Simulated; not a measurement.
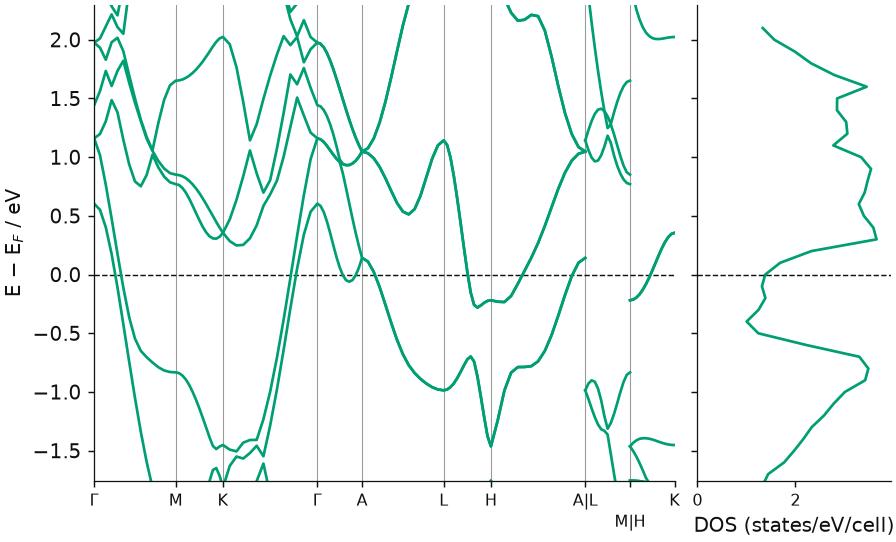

Band structure and density of states. Energies are counted from the Fermi level.

**Which system does the plot belong to?**
A. Al, space group Fm-3m, 1 atom in the cell; r2SCAN
B. Hf, space group P6_3/mmc, 2 atoms in the cell; PBE
C. Sb2Au, space group Fm-3m, 3 atoms in the cell; r2SCAN

B. A metal: 4 bands cross the Fermi level along this path. Bands cross the Fermi level on Γ–M, K–Γ, Γ–A, A–L, L–H, H–A and H–K, and not on M–K and L–M. At L the nearest levels lie 0.99 eV below and 1.14 eV above the Fermi level. A hexagonal (primitive) lattice: the path Γ–M–K–Γ–A–L–H–A|L–M|H–K runs through the special points of its Brillouin zone.

Method: DFT PBE, scalar-relativistic, plane waves, PAW, no spin polarisation, 15×15×8 k mesh, Gaussian smearing of 0.1 eV.

Spin-orbit coupling is left out, which matters for Hf.

Wall times: PBE single point (2 atoms), 31 s; r2SCAN single point (2 runs), 10 to 59 s each. They ran on one thread of Arm Neoverse V1 or Arm Neoverse V2. Each time covers all that its run computed. The hosts were shared, and the program was a development build.
